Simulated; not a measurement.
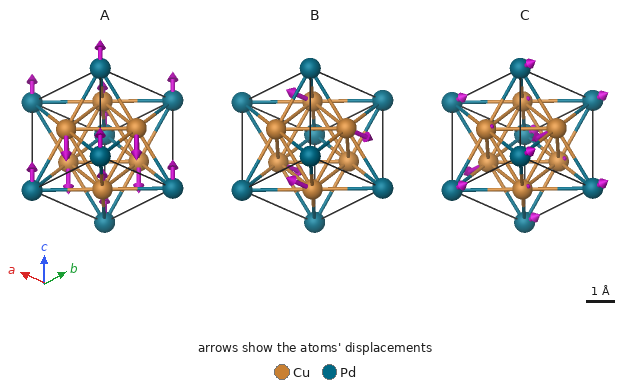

Modes of solid Cu3Pd, space group Pm-3m (No. 221), at the zone centre (one member of each degenerate set). The purple arrows give the relative displacements of the atoms. A ball-and-stick model of the cell of the calculation, seen from a free direction.

All numbers below come from an electronic-structure code, DFT LDA, scalar-relativistic, plane waves, PAW.

The frequencies depend somewhat on the k-mesh and the smearing.

Give the symmetry species and the selection rules of each.

A is T₁u, infrared-active by symmetry (260 cm⁻¹). B is T₂u, silent by symmetry (neither infrared- nor Raman-active) (190 cm⁻¹). C is T₁u, infrared-active by symmetry (155 cm⁻¹). The crystal has a centre of inversion, so no mode is both. In a metal the free carriers screen the infrared response.

A run of the LDA phonon calculation behind this took 7.3 min on one thread of Intel Xeon Platinum 8375C (Ice Lake), with a peak memory of 2.2 GiB. The host was shared with other jobs. The program was a development build.
